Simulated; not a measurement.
# Geometry relaxation, with input and output: GaAs

System: GaAs (Imm2, 2 atoms in the cell).
Method: DFT PBEsol, scalar-relativistic, plane waves, PAW.

The structure derives from an entry of the Crystallography Open Database. It belongs to a series of runs on one base structure; here: film's bulk on the substrate's plane, third vector and atoms relaxed.

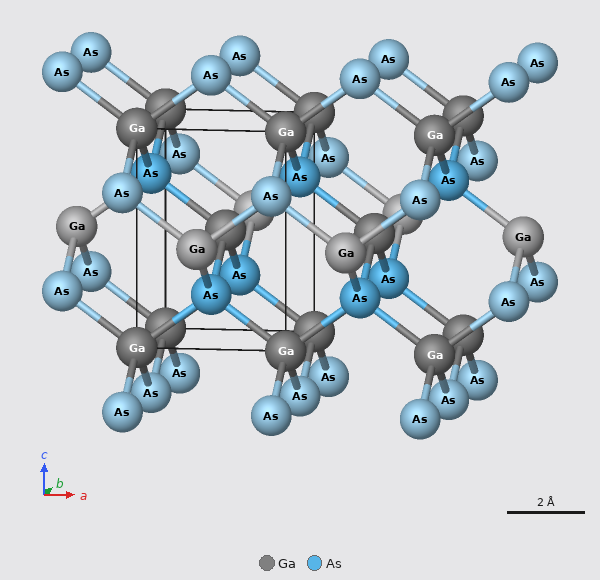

**Figure 1.** The input geometry (ball-and-stick view of the cell 2 times as large as that of the calculation, set on its symmetry axes, repeated 2 × 1 × 1, seen slightly off an axis; neighbours outside the cell are drawn fainter). Near neighbours in the crystal (not all of them lie inside the picture): Ga has 4 As at 2.43 to 2.49 Å; As has 4 Ga at 2.43 to 2.49 Å.

## Input
```yaml
crystal:
  lattice:
    - [4.0583734765, 0.0, 0.0]
    - [0.0, 5.7394068117, 0.0]
    - [-2.0291867383, 2.8697034058, 1.9666157595]
  atoms:
    - { symbol: Ga, position: [0.0, 0.0, 0.0] }
    - { symbol: As, position: [0.5, 0.25, 0.0] }
basis:
  ecutwfc: 420
kpoints:
  mp_grid: { grid: [9, 6, 17] }
hamiltonian:
  xc: pbesol
scf:
  occupations: { method: gaussian, width: 0.02 }
output:
  forces: true
  stress: true
  eigenvalues: true
relax:
  adjacent_minimum: "off"
  f_tol: 0.01
  max_steps: 50
  cell: { fix: [a, b, gamma], stress_tol: 0.1 }
```

Machine: 4 threads of Arm Neoverse V2, 24 GiB of memory available, shared host.

Command:
```bash
dft run input.yaml --threads 4 --pin off --max-ram 10240MiB --backend cpu --events-out ev --progress --plain --runs-dir out
```

## What the program printed
```
Error: lattice basis is severely non-reduced: shortest translation is 3.9332 Å, but the {-1,0,1}³ search on the as-given basis sees 4.0275 Å — symmetry detection works on the as-given basis, and so does FFT-grid sizing under basis.fft_grid_basis: typed, and both would misbehave. In the place of this lattice type its Niggli-reduced vectors on the same Cartesian axes, the atoms on those, and anew each key that counts along a vector, names one or is in fractions of them (kpoints.mp_grid, say): crystal.lattice as [[-1.000000082740371e-10, -1.000000082740371e-10, 3.933231519], [2.0291867382, 2.8697034058, 1.9666157595], [-2.0291867383, 2.8697034058, 1.9666157595]], beside which a position_ang stands as typed where every site is listed (a space_group stands on the vectors as typed: list the sites without space_group, setting, wyckoff and reduce_to_primitive, each atom with the label, spin and spin_axis that the deck lays on it (of what crystal.checkpoint laid, a slab's crystal.periodic is typed too, moments by species go under magnetization.per_species, and crystal.checkpoint is left out, with its crystal.structure_sha256), the indices of each constraint's lattice_plane and lattice_line anew on the vectors typed and, beside defects or a charge, the host under crystal.host (listed sites name none))
```

## Outcome

| quantity | value |
| --- | --- |
| outcome | refused by the program |
| space group (tolerance 0.01 Å) | Imm2 (44) |

The program refused the input: “lattice basis is severely non-reduced: shortest translation is 3.9332 Å, but the {-1,0,1}³ search on the as-given basis sees 4.0275 Å — symmetry detection works on the as-given basis, and so does FFT-grid sizing under basis.fft_grid_basis: typed, and both would misbehave …”

Time and hardware: the PBEsol cell relaxation behind this (2 atoms in its input) lasted 0.02 s of wall time on 4 threads of Arm Neoverse V2. The machine was shared, so the time is rough. The program was a development build.
